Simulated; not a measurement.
**Geometry relaxation, with input and output: Al₄CrGa₃N₈ (charge −1) (part 1 of 3)**

- system: Al₄CrGa₃N₈ (defect cell, 16 atoms in the cell, total charge −1)
- method: DFT PBE, scalar-relativistic, plane waves, PAW, spin-polarised

The structure derives from a Materials Project entry. It belongs to a series of runs on one base structure; here: Cr on a Ga site (a), charge -1, atoms relaxed at the host's cell, started again with a moment of 2 μB. Figures and captions count atoms from 1; the log counts them from 0 in places.

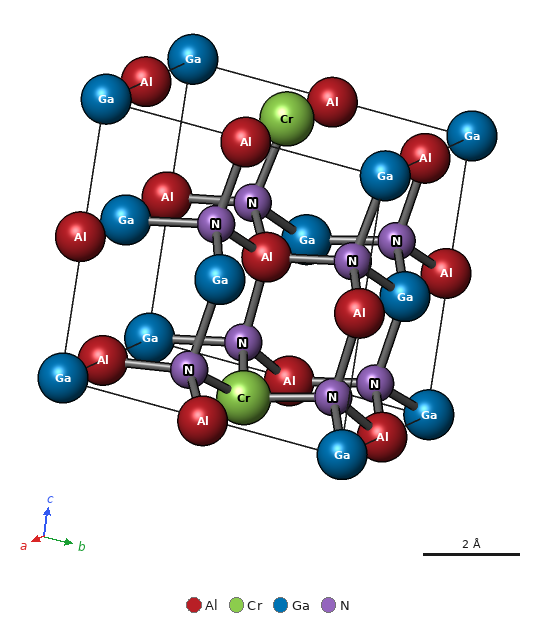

The starting structure (ball-and-stick view of the cell of the calculation, seen slightly off an axis). Near neighbours in the crystal (not all of them lie inside the picture): Al has 4 N at 1.88 to 1.92 Å; Cr has 4 N at 1.93 Å; Ga has 4 N at 1.95 to 2.05 Å; N has 2 Al at 1.92 Å, 1 Cr at 1.93 Å and 1 Ga at 2.05 Å; N has 2 Al at 1.88 Å and 2 Ga at 1.95 to 1.98 Å.

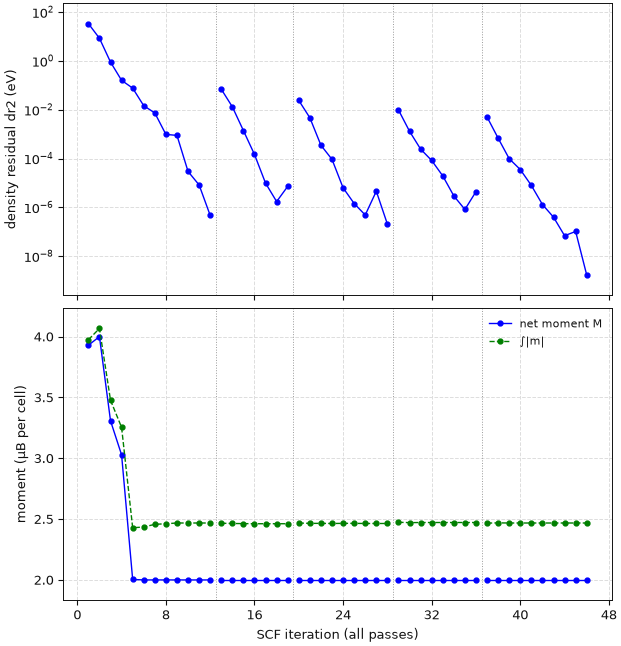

Convergence of the self-consistent field: density residual dr2 and magnetic moment against the SCF iteration. The dotted lines part the SCF passes of the relaxation: geometry steps, rejected trials and re-solves on a re-selected basis. The 5 passes take 7 to 12 iterations each, 46 in all. The net moment goes from 3.9 to 2.0 μB per cell.

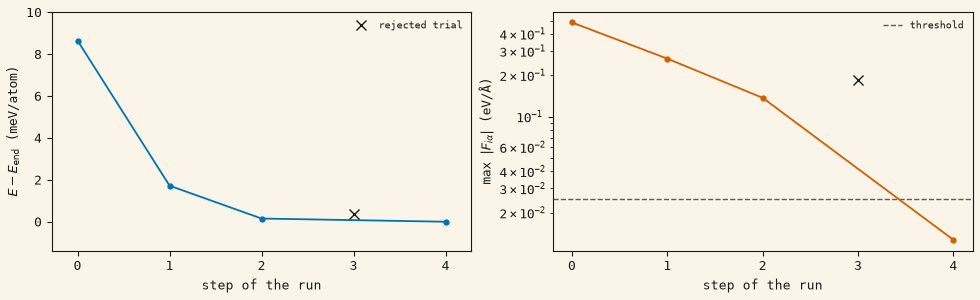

Progress of the relaxation, step by step (the first geometry is step 0 here and step 1 in the log).

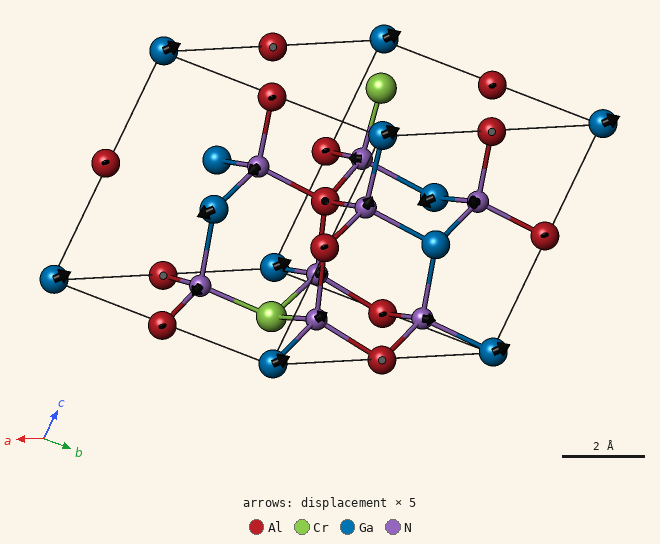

The starting structure with the displacements as black arrows, magnified 5 times (ball-and-stick view of the cell of the calculation, seen at an oblique angle). The largest moves, 0.095 Å, are those of Ga7 and Ga8. By element the largest moves are Ga 0.095 Å, N 0.070 Å, Al 0.020 Å. Cr stays in place. The cell stays as it was. Among the contacts that change: Al1–N11 1.880 → 1.903 Å, Al1–N16 1.923 → 1.905 Å, Cr5–N12 1.927 → 1.943 Å, Ga7–N10 1.952 → 1.945 Å. Among the angles that change: N10–Ga6–N11 110.1° → 114.1°, N9–Cr5–N12 100.6° → 96.7°, Al2–N12–Al4 117.2° → 120.7°. The energy falls by 8.6 meV per atom in 4 geometry steps. The largest force component goes from 0.49 to 0.013 eV/Å. The line search rejected the trial step at point 3 (counted from 0) and went back. (Atoms are counted from 1 in the order of the input.)

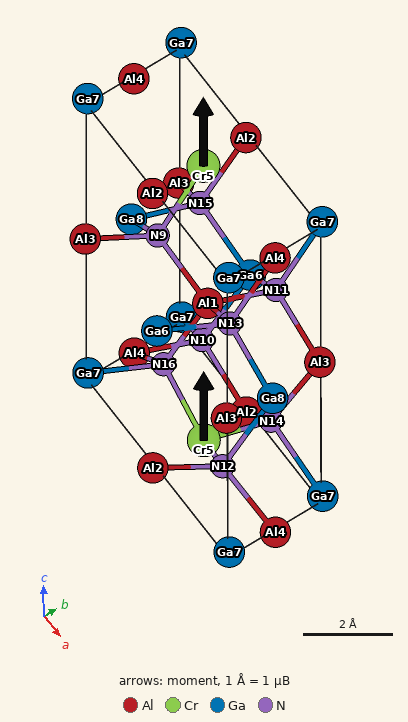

Magnetic moments of the sites as black arrows (ball-and-stick view of the cell of the calculation, seen slightly off an axis; atoms are numbered from 1 in the order of the input); small moments hardly show. The run is collinear, so the axis drawn is arbitrary. Site moments: Cr5 (1.60 μB). They are counted near the atoms and needn't add up to the moment of the cell.

The input and output of the run follow.

**Input file**
```yaml
crystal:
  lattice:
    - [3.1682734786, 3.1682734786, -4.4631407452]
    - [-3.1682734786, 3.1682734786, 4.4631407452]
    - [3.1682734786, -3.1682734786, 4.4631407452]
  atoms:
    - { symbol: Al, position: [0.5181078604, 0.5090539302, 0.5090539302] }
    - { symbol: Al, position: [0.4818921396, -0.0090539302, -0.0090539302] }
    - { symbol: Al, position: [0.0, -0.0090539302, 0.5090539302] }
    - { symbol: Al, position: [0.0, 0.5090539302, -0.0090539302] }
    - { symbol: Cr, position: [0.5, 0.5, 0.0], spin: 2.0 }
    - { symbol: Ga, position: [0.5, 0.0, 0.5] }
    - { symbol: Ga, position: [0.0, 0.0066071618, 0.0066071618] }
    - { symbol: Ga, position: [0.0, 0.4933928382, 0.4933928382] }
    - { symbol: "N", position: [0.2659981918, 0.3620436505, 0.6280418423] }
    - { symbol: "N", position: [0.2438208401, 0.8728801217, 0.1167009617] }
    - { symbol: "N", position: [0.7561791599, 0.8728801217, 0.6290592816] }
    - { symbol: "N", position: [0.7340018082, 0.3620436505, 0.0960454587] }
    - { symbol: "N", position: [0.7561791599, 0.3832990383, 0.6271198783] }
    - { symbol: "N", position: [0.7340018082, 0.8719581577, 0.1379563495] }
    - { symbol: "N", position: [0.2438208401, 0.8709407184, 0.6271198783] }
    - { symbol: "N", position: [0.2659981918, 0.4039545413, 0.1379563495] }
  host:
    lattice:
      - [3.1682734786, 0.0, 0.0]
      - [0.0, 3.1682734786, 0.0]
      - [0.0, 0.0, 4.4631407452]
    atoms:
      - { symbol: Al, position: [0.5, 0.5, 0.5] }
      - { symbol: Ga, position: [0.0, 0.0, 0.0] }
      - { symbol: "N", position: [0.5, 0.0, 0.7382749166] }
      - { symbol: "N", position: [0.0, 0.5, 0.2617250834] }
total_charge: -1
basis:
  ecutwfc: 420
  xc_grid: 2
kpoints:
  mp_grid: { grid: [1, 1, 1], shift: [0.0, 0.0, 0.0] }
hamiltonian:
  xc: pbe
scf:
  occupations: { method: gaussian, width: 0.01 }
output:
  forces: true
  stress: false
  eigenvalues: true
  populations: true
  charged_corrections:
    defect_position: [0.5, 0.5, 0.0]
    epsilon: [[9.6244, 0.0, 0.0], [0.0, 9.6244, 0.0], [0.0, 0.0, 9.6691]]
magnetization:
  spin_polarized: true
relax:
  adjacent_minimum: "off"
  f_tol: 0.025
  max_steps: 45
```

Launch command:
```bash
dft run input.yaml --threads 4 --pin off --max-ram 8192MiB --backend cpu --events-out ev --progress --plain --runs-dir out
```

**What the program printed**
```
Engine: dft, aarch64-unknown-linux-gnu
Pseudopotentials: kind: paw
Pseudopotential: Al, paw, valence charge 3, recommended cutoff 420 eV (normal), Al.paw
Pseudopotential: Cr, paw, valence charge 14, recommended cutoff 420 eV (normal), Cr.paw
Pseudopotential: Ga, paw, valence charge 13, recommended cutoff 420 eV (normal), Ga.paw
Pseudopotential: N, paw, valence charge 5, recommended cutoff 420 eV (normal), N.paw
Functional definition: PBE
  parameter kappa = 0.804
  parameter beta = 0.06672455060314922
  exchange = pbe_x(kappa = kappa, mu = beta*pi^2/3)
  correlation = pbe_c(beta = beta)
Crystal: 16 atoms, lattice volume = 179.203 Å³
Basis set: ecut = 420 eV, 3495 PW (Γ), exchange–correlation on 90×90×90 points (8 copies of the dense FFT grid, shifted against one another)
Bands: 70, of which v1, the nominal top of the filled ones, is band 53 counted from 1 (52 counted from 0)
Symmetry: 8 space group operations
Space group: I-4m2 (ITA 119), of the structure as read, at distance tolerance 5.6e-5 Å
Magnetic group: BNS 119.315 (UNI 975), of the structure as read, at distance tolerance 5.6e-5 Å
k-points: 1
Non-local potential: Al, projectors of the file, l = 0: 2, l = 1: 2, l = 2: 1
Non-local potential: Cr, projectors of the file, l = 0: 3, l = 1: 2, l = 2: 3, l = 3: 1
Non-local potential: Ga, projectors of the file, l = 0: 2, l = 1: 2, l = 2: 3, l = 3: 1
Non-local potential: N, projectors of the file, l = 0: 2, l = 1: 2, l = 2: 1
PAW form: soft (Blöchl's): semilocal exchange-correlation on the pseudo side does not see the compensation charge
PAW one-centre angular grid: Al, 110 points (default); XC on 64 Gauss nodes
PAW one-centre angular grid: Cr, 590 points (default); XC on 64 Gauss nodes
PAW one-centre angular grid: Ga, 590 points (default); XC on 64 Gauss nodes
PAW one-centre angular grid: N, 110 points (default); XC on 64 Gauss nodes
Initial density: superposition of atomic densities (chi_scale 0.1, normalization cell, long waves kept (reshape's long-wave potential 0.04 eV rms))
Starting moments: Σ|m| = 2 μB on 1 of 16 sites
Initial wavefunctions: pseudopotential atomic-orbital guess
Functional: x = pbe(κ = 0.804, μ = 0.2195149727645171), c = pbe(β = 0.06672455060314922)
SCF iter   1: F=—  HF=-19950.999385 eV  |F-HF|=—  |Δ(HF+E_count)|=         —  Δρ=6.63e-2 (↑6.40e-2 ↓6.63e-2)  dr2=3.39e1  dr2_m=4.24e-1  M=3.929 μB ∫|m|=3.974 μB  β_m=0.30  ethr=3.10e-3  ⟨swp⟩=7.0  Hψ=565  notcnv=0  defer=2
Mixer restart at iter 1: flushing history
preconditioner: auto → Resta (q_TF=auto, 2.500 Å⁻¹)  ε∞=5.0  [insulator: Δε(μ)=0.026 eV  Ē_g=13.673 eV  σ=0.010 eV  W_gap=0.93  n_scr=58 (ndim 8)  ℏωp=27.5 eV  f_vac=0.000  D(μ)=22.04/eV (n_scr^D=330)  ε∞_Penn≈5.0]
spin=Collinear: Resta preconditioning applied to the charge; magnetization (m = ρ↑ − ρ↓) channel mixes plain (no charge-response kernel on spin).
SCF iter   2: F=—  HF=-19943.935041 eV  |F-HF|=—  |Δ(HF+E_count)|=    7.06e0  Δρ=3.52e-2 (↑3.47e-2 ↓3.52e-2)  dr2=8.49e0  dr2_m=3.13e-1  M=4.000 μB ∫|m|=4.067 μB  β_m=0.43  ethr=3.10e-3  ⟨swp⟩=2.5  Hψ=281  notcnv=0  defer=21
SCF iter   3: F=—  HF=-19941.899674 eV  |F-HF|=—  |Δ(HF+E_count)|=    2.04e0  Δρ=1.55e-2 (↑1.55e-2 ↓1.49e-2)  dr2=8.97e-1  dr2_m=2.66e-2  M=3.308 μB ∫|m|=3.477 μB  β_m=0.58  ethr=3.10e-3  ⟨swp⟩=2.0  Hψ=222  notcnv=0  defer=21
SCF iter   4: F=—  HF=-19941.898269 eV  |F-HF|=—  |Δ(HF+E_count)|=   1.41e-3  Δρ=5.73e-3 (↑5.73e-3 ↓4.96e-3)  dr2=1.60e-1  dr2_m=3.34e-3  M=3.028 μB ∫|m|=3.254 μB  β_m=0.65  ethr=8.47e-4  ⟨swp⟩=2.0  Hψ=174  notcnv=0  defer=21
SCF iter   5: F=—  HF=-19941.939737 eV  |F-HF|=—  |Δ(HF+E_count)|=         —  Δρ=6.50e-3 (↑6.50e-3 ↓6.20e-3)  dr2=7.69e-2  dr2_m=5.44e-2  M=2.004 μB ∫|m|=2.429 μB  β_m=0.65  ethr=1.51e-4  ⟨swp⟩=2.5  Hψ=195  notcnv=0  defer=21
Mixer restart at iter 5: flushing history
SCF iter   6: F=—  HF=-19941.980025 eV  |F-HF|=—  |Δ(HF+E_count)|=   4.03e-2  Δρ=2.63e-3 (↑2.63e-3 ↓2.37e-3)  dr2=1.46e-2  dr2_m=7.33e-3  M=2.000 μB ∫|m|=2.435 μB  β_m=0.79  ethr=7.26e-5  ⟨swp⟩=2.5  Hψ=214  notcnv=0  defer=21
SCF iter   7: F=—  HF=-19941.994251 eV  |F-HF|=—  |Δ(HF+E_count)|=   1.42e-2  Δρ=1.05e-3 (↑1.05e-3 ↓7.67e-4)  dr2=7.39e-3  dr2_m=2.66e-4  M=2.000 μB ∫|m|=2.457 μB  β_m=0.72  ethr=1.38e-5  ⟨swp⟩=3.0  Hψ=267  notcnv=0  defer=21
SCF iter   8: F=—  HF=-19941.993506 eV  |F-HF|=—  |Δ(HF+E_count)|=   7.45e-4  Δρ=4.61e-4 (↑2.76e-4 ↓4.61e-4)  dr2=9.77e-4  dr2_m=6.10e-5  M=2.000 μB ∫|m|=2.462 μB  β_m=0.86  ethr=6.97e-6  ⟨swp⟩=2.0  Hψ=208  notcnv=0  defer=21
SCF iter   9: F=—  HF=-19941.993903 eV  |F-HF|=—  |Δ(HF+E_count)|=   3.97e-4  Δρ=5.09e-4 (↑5.09e-4 ↓2.45e-4)  dr2=8.89e-4  dr2_m=4.06e-5  M=2.000 μB ∫|m|=2.468 μB  β_m=0.86  ethr=9.21e-7  ⟨swp⟩=2.5  Hψ=260  notcnv=0  defer=21
SCF iter  10: F=—  HF=-19941.993778 eV  |F-HF|=—  |Δ(HF+E_count)|=   1.25e-4  Δρ=7.69e-5 (↑7.69e-5 ↓4.95e-5)  dr2=2.97e-5  dr2_m=5.74e-7  M=2.000 μB ∫|m|=2.468 μB  β_m=0.82  ethr=8.38e-7  ⟨swp⟩=2.0  Hψ=257  notcnv=0  defer=21
SCF iter  11: F=—  HF=-19941.993776 eV  |F-HF|=—  |Δ(HF+E_count)|=   2.27e-6  Δρ=3.41e-5 (↑3.41e-5 ↓3.13e-5)  dr2=8.29e-6  dr2_m=8.16e-8  M=2.000 μB ∫|m|=2.468 μB  β_m=0.88  ethr=2.80e-8  ⟨swp⟩=2.0  Hψ=186  notcnv=0  defer=21
SCF iter  12: F=-19941.993777 eV  HF=-19941.993777 eV  |F-HF|=2.86e-7  |Δ(HF+E_count)|=   9.92e-7  Δρ=8.75e-6 (↑8.75e-6 ↓6.25e-6)  dr2=4.70e-7  dr2_m=7.57e-9  M=2.000 μB ∫|m|=2.468 μB  ethr=7.82e-9  ⟨swp⟩=10.0  Hψ=660  notcnv=0
SCF 1 converged in 12 iterations: F = -19941.993777 eV  dr2 = 4.70e-7
  greatest PAW one-centre occupation: 1.000 electrons in one spin orbital (limit 2), on the Cr atom at site 4 (counted from 0), in its partial waves of l = 0
relax step   1: F+E_penalty+E_count = -19941.99377684 eV  Δ(F+E_penalty+E_count) = +0.000e0 eV  max|allowed force component| = 4.851e-1 eV/Å  Δτ_max = 0.0000 Å  (12 SCF iters, dr2 threshold 1.56e-5 eV, accepted)
Initial density: handed on by an earlier stage of this run
Starting moments: Σ|m| = 2 μB on 1 of 16 sites; this step starts from the density that it was given
Initial wavefunctions: those handed on with the density
iter 1 solved again at ethr=6.51e-5 eV; its pass at ethr=3.10e-3 eV (dr2=6.90e-2 eV) is discarded
```

The PBE relaxation behind this (16 atoms in its input) took 5.1 s of wall time on 4 threads of Arm Neoverse V2, with a peak memory of 0.45 GiB. The machine was shared, and the program was a development build.
